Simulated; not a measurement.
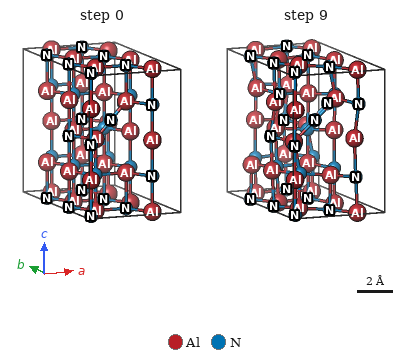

The structure of a defect cell of composition Al$_{12}$N$_{11}$ (started half-way along a vacancy jump, in the symmetry of that start) before (left) and after (right) a relaxation, at one scale.

A ball-and-stick model of the conventional cell (2 times the calculation's cell) (origin shifted), seen slightly off an axis. Lengths and directions refer to the drawn axes.

Computed with an electronic-structure code, DFT PBE, scalar-relativistic, plane waves, PAW. Settings: plane-wave cutoff 420 eV; k-point mesh 6 × 6 × 2; occupations gaussian; smearing width 0.05 eV; no spin polarisation; atoms relaxed in a fixed cell; force threshold 0.02 eV/Å; at most 60 steps.

Q: Summarise the run.

A: The energy falls by 5.953 eV per cell of the calculation in 8 accepted moves (9 points after the start). The largest force component goes from 15 to 0.015 eV/Å. The line search rejected the trial step at point 5 of the run, counted from 0. The largest moves, 0.38 Å, are those of Al atoms. Largest moves by element: Al 0.38 Å, N 0.17 Å. The lattice vectors keep their values. Some distances before and after: Al–N 1.418 → 1.764 Å, Al–N 2.093 → 1.928 Å, Al–N 2.093 → 2.253 Å, Al–N 2.093 → 1.995 Å. Bond angles that change, for instance: Al–N–Al 90.0° → 107.8°, N–Al–N 120.0° → 137.2°, N–Al–N 137.6° → 120.6°.

Limits of the set-up: the cell has an odd number of electrons but was run without spin polarisation; the k-point mesh may be coarse for a cell with partly filled bands; the periodic images lie only 5.7 Å apart, so the values are limited by the cell's size.

Timing: the PBE relaxation behind this (23 atoms in its input) needed 60 s of wall time on 4 threads of Intel Xeon Platinum 8375C (Ice Lake), with a peak memory of 0.95 GiB. The command was `dft run input.yaml --threads 4 --pin off --max-ram 9216MiB --backend cpu --events-out ev --progress --plain --runs-dir out`. The host was shared with other jobs. The program was a development build.
